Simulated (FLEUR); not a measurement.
## BAs: 5 runs along one coordinate

System: BAs (F-43m, 2 atoms in the cell).
Method: Kohn-Sham DFT of a periodic cell, LDA, all-electron, no spin polarisation (FLEUR MaX-R8.1 (later development tree)).

The 5 runs differ only in the geometry, by an even scaling of the cell at fixed fractional positions. The structure derives from an entry of the Crystallography Open Database.

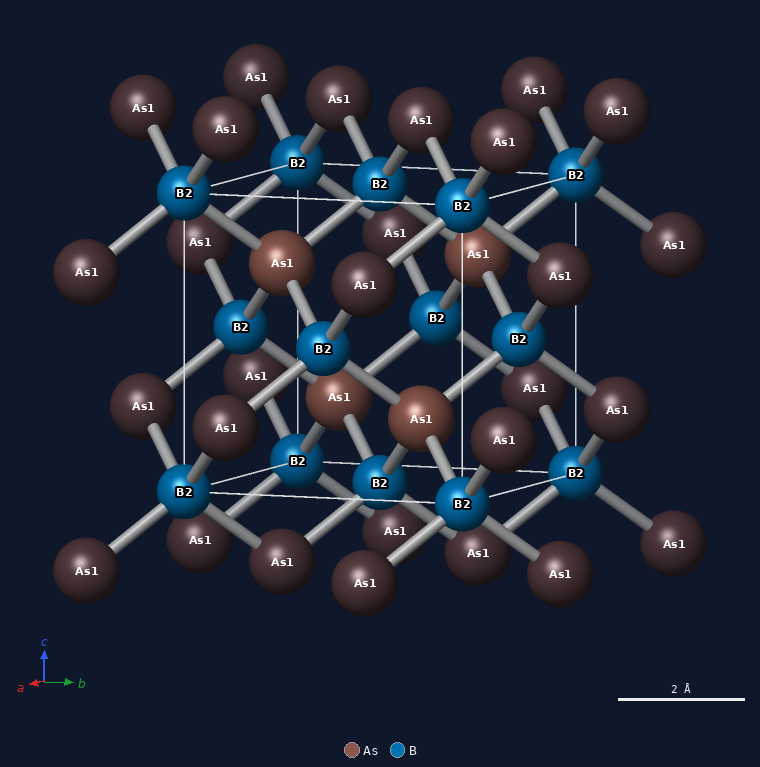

Figure 1. The structure of run 3 (ball-and-stick view of the cell 4 times as large as that of the calculation, set on its symmetry axes, seen slightly off an axis; neighbours outside the cell are drawn fainter; atoms are numbered from 1 in the order of the input). An atom can appear more than once, as a periodic image.

**Input of run 3**
```
<?xml version="1.0" encoding="UTF-8" standalone="no"?>
<fleurInput fleurInputVersion="0.39">
   <comment>
      BAs                                                                                                 
   </comment>
   <calculationSetup>
      <cutoffs Kmax="4.92" Gmax="15.3" GmaxXC="15.3" numbands="0"/>
      <scfLoop itmax="60" minDistance="0.00001" maxIterBroyd="15" imix="Anderson" alpha="0.05" precondParam="0.0" spinf="2.0" sdNocoIR="T"/>
      <coreElectrons ctail="T" frcor="F" kcrel="0" coretail_lmax="0"/>
      <xcFunctional name="vwn" relativisticCorrections="F"/>
      <magnetism jspins="1"/>
      <soc l_soc="F" theta="0.0" phi="0.0" spav="F"/>
      <expertModes spex="0" secvar="F"/>
      <geometryOptimization l_f="F" forcealpha="1.0" forcemix="BFGS" epsdisp="0.00001" epsforce="0.00001"/>
      <ldaU l_linMix="F" mixParam="0.05" spinf="1.0"/>
   </calculationSetup>
   <cell>
      <bzIntegration valenceElectrons="24.0" mode="hist" fermiSmearingEnergy="0.00183747">
         <kPointListSelection listName="default-1"/>
         <!-- k-points included here -->
         <xi:include xmlns:xi="http://www.w3.org/2001/XInclude" href="kpts.xml"> </xi:include>
      </bzIntegration>
      <!-- symmetry operations included here -->
      <xi:include xmlns:xi="http://www.w3.org/2001/XInclude" href="sym.xml"> </xi:include>
      <bulkLattice scale="1.0000000000">
         <bravaisMatrix>
            <row-1>    0.0000000000000000     4.5136108486071000     4.5136108486071000</row-1>
            <row-2>    4.5136108486071000     0.0000000000000000     4.5136108486071000</row-2>
            <row-3>    4.5136108486071000     4.5136108486071000     0.0000000000000000</row-3>
         </bravaisMatrix>
      </bulkLattice>
   </cell>
   <atomSpecies>
      <species name="Arsenic (As)" element="As" atomicNumber="33">
         <mtSphere radius="1.99" gridPoints="677" logIncrement="0.018"/>
         <atomicCutoffs lmax="8" lnonsphr="8"/>
         <electronConfig flipSpins="F">
            <coreConfig>(1s1/2) (2s1/2) (2p1/2) (2p3/2) (3s1/2)</coreConfig>
            <valenceConfig>(3p1/2) (3p3/2) (4s1/2) (3d3/2) (3d5/2) (4p1/2) (4p3/2)</valenceConfig>
            <stateOccupation state="(4p1/2)" spinUp="0.500000" spinDown="0.500000"/>
            <stateOccupation state="(4p3/2)" spinUp="1.000000" spinDown="1.000000"/>
         </electronConfig>
         <energyParameters s="4" p="4" d="3" f="4"/>
         <lo type="SCLO" l="1" n="3" eDeriv="0"/>
         <lo type="SCLO" l="1" n="3" eDeriv="1"/>
         <lo type="HELO" l="2" n="4" eDeriv="0"/>
         <lo type="HELO" l="2" n="4" eDeriv="1"/>
         <lo type="SCLO" l="0" n="4" eDeriv="2"/>
         <lo type="SCLO" l="3" n="4" eDeriv="2"/>
      </species>
      <species name="Boron (B)" element="B" atomicNumber="5">
         <mtSphere radius="1.52" gridPoints="519" logIncrement="0.02"/>
         <atomicCutoffs lmax="8" lnonsphr="8"/>
         <electronConfig flipSpins="F">
            <coreConfig>(1s1/2)</coreConfig>
            <valenceConfig>(2s1/2) (2p1/2) (2p3/2)</valenceConfig>
            <stateOccupation state="(2p1/2)" spinUp="0.166667" spinDown="0.166667"/>
            <stateOccupation state="(2p3/2)" spinUp="0.333333" spinDown="0.333333"/>
         </electronConfig>
         <energyParameters s="2" p="2" d="3" f="4"/>
         <lo type="SCLO" l="0" n="2" eDeriv="2"/>
         <lo type="SCLO" l="1" n="2" eDeriv="2"/>
         <lo type="SCLO" l="2" n="3" eDeriv="2"/>
      </species>
   </atomSpecies>
   <atomGroups>
      <atomGroup species="Arsenic (As)">
         <relPos label="                   1">-1.000/4.000 -1.000/4.000 -1.000/4.000</relPos>
         <force calculate="T" relaxXYZ="TTT"/>
      </atomGroup>
      <atomGroup species="Boron (B)">
         <relPos label="                   2">.0000000000 .0000000000 .0000000000</relPos>
         <force calculate="T" relaxXYZ="TTT"/>
      </atomGroup>
   </atomGroups>
   <output dos="F" band="F" slice="F">
      <checks vchk="F" cdinf="F"/>
      <bandDOS minEnergy="-.5*Htr" maxEnergy="0.5*Htr" sigma="0.015" storeEVData="T"/>
      <vacuumDOS vacdos="F" integ="F" star="F" nstars="0" locx1="0.0" locy1="0.0" locx2="0.0" locy2="0.0" nstm="0" tworkf="0.0"/>
      <unfoldingBand unfoldBand="F" supercellX="1" supercellY="1" supercellZ="1"/>
      <plotting iplot="0" polar="F">
         <plot TwoD="T" vec1="  1.0  0.0  0.0" vec2="  0.0  1.0  0.0" vec3="  0.0  0.0  1.0" zero="  0.0  0.0  0.0" file="plot"/>
      </plotting>
      <chargeDensitySlicing numkpt="0" minEigenval="0.0" maxEigenval="0.0" nnne="0" pallst="F"/>
      <specialOutput eonly="F"/>
      <moessbauerParams electricFieldGradient="T" isomerShift="T" coreHyperfine="T" valenceHyperfine="T"/>
      <magneticCircularDichroism mcd="F" energyLo="-10.0" energyUp="0.0"/>
   </output>
  <!-- We include the file relax.xml here to enable relaxations (see documentation) -->
  <xi:include xmlns:xi="http://www.w3.org/2001/XInclude" href="relax.xml"> <xi:fallback/> </xi:include>
</fleurInput>
```

Command:
```bash
inpgen -f crystal.txt -profile fastHighL; fleur_MPI
```

Lattice vectors (Å) and fractional positions of run 3:
```
   0.000000    2.388500    2.388500
   2.388500    0.000000    2.388500
   2.388500    2.388500    0.000000
As  0.750000  0.750000  0.750000
B   0.000000  0.000000  0.000000
```

Run 4 has the same physical settings and fractional positions; its lattice vectors (Å) are:
```
   0.000000    2.419931    2.419931
   2.419931    0.000000    2.419931
   2.419931    2.419931    0.000000
```

**Results, with one run withheld**

| run | volume per atom (Å³) | free energy per atom, from the lowest run given (meV) | gap on the mesh (eV) |
| --- | --- | --- | --- |
| 1 | 12.809 | 5.88 | 1.08 |
| 2 | 13.081 | 0.00 | 1.10 |
| 3 | 13.626 | 4.20 | 1.13 |
| 4 | 14.171 | ? | ? |
| 5 | 14.444 | 42.83 | 1.18 |

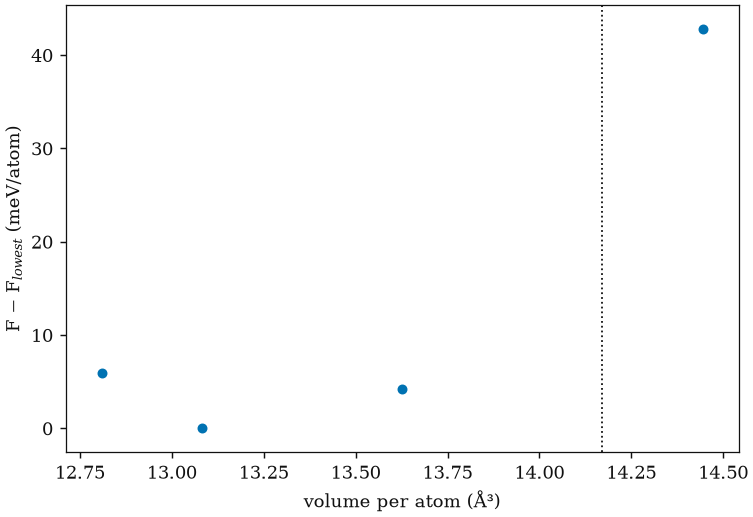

Figure 2. Free energy per atom of the runs given; the dotted line marks run 4.

Fit the runs given and predict run 4.

A quadratic polynomial in V^(−2/3) (the Birch–Murnaghan form), fitted to the 4 runs given, misses them by at most 0.03 meV per atom. With x = V^(−2/3) − 0.17667 Å⁻², it reads F = 0.95594 − 1745.4 x + 4.2766e+05 x² (meV per atom). At run 4 it gives 26.17 meV per atom, and the run itself gives 26.21. The fit has its minimum at 13.237 Å³ per atom, where V d²F/dV² gives 147 GPa: the bulk modulus at this level, since symmetry fixes the shape and the positions. The gap on the mesh goes, without turning, from 1.08 eV in run 1 to 1.18 eV in run 5; run 4 has 1.17 eV. These are gaps of this functional on this mesh, which can miss the band edges; they aren't the measured gap.

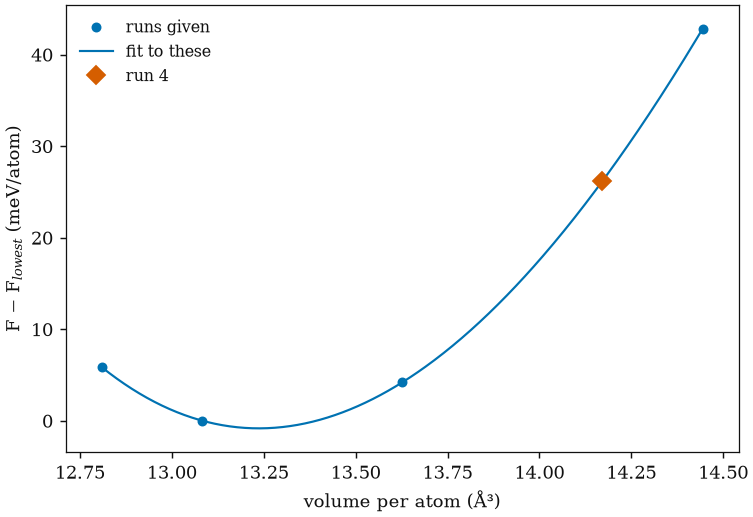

Figure 3. The fit and the withheld run.

**Output (run 4)**
```
Welcome to FLEUR        (www.flapw.de)
      MaX-Release 8.1          (www.max-centre.eu)

 ========== k-point set info ==========
 Selected k-point list: default-1
 k-point list type: mesh
 10 x 10 x 10
 Number of k points: 47

 ------------Calculation Setup---------------------------
 Number of MPI-tasks      :            1
 Number of PE/node        :            1
 Number of OMP-threads    :            1
 Most efficient MPI parallelization for:
           1          47
 Additional eigenvalue parallelization possible
 Number of basis functions:          477
 Approximate size of matrices (H+S) per k-point:         0.007 GB
 --------------------------------------------------------

 Iteration:     1   Distance:      12.81687508 me/bohr^3

 Iteration:     2   Distance:      11.69674619 me/bohr^3

 Iteration:     3   Distance:       5.29394434 me/bohr^3

 Iteration:     4   Distance:       1.98096149 me/bohr^3

 Iteration:     5   Distance:       1.38406477 me/bohr^3

 Iteration:     6   Distance:       0.24078444 me/bohr^3

 Iteration:     7   Distance:       0.24671644 me/bohr^3

 Iteration:     8   Distance:       0.03267173 me/bohr^3

 Iteration:     9   Distance:       0.03072548 me/bohr^3

 Iteration:    10   Distance:       0.00236259 me/bohr^3

 Iteration:    11   Distance:       0.00061088 me/bohr^3

 Iteration:    12   Distance:       0.00014121 me/bohr^3

 Iteration:    13   Distance:       0.00000894 me/bohr^3

 ********************************************************************
 Run finished successfully
 Stop message:
   all done
 ********************************************************************
```

Time and hardware: 5 timed runs behind this (LDA equation of state; inputs of 2 atoms) took 52 to 66 s of wall time each (median 62 s), on one thread of Arm Neoverse V2. The hosts were shared with other jobs, which can slow a run.
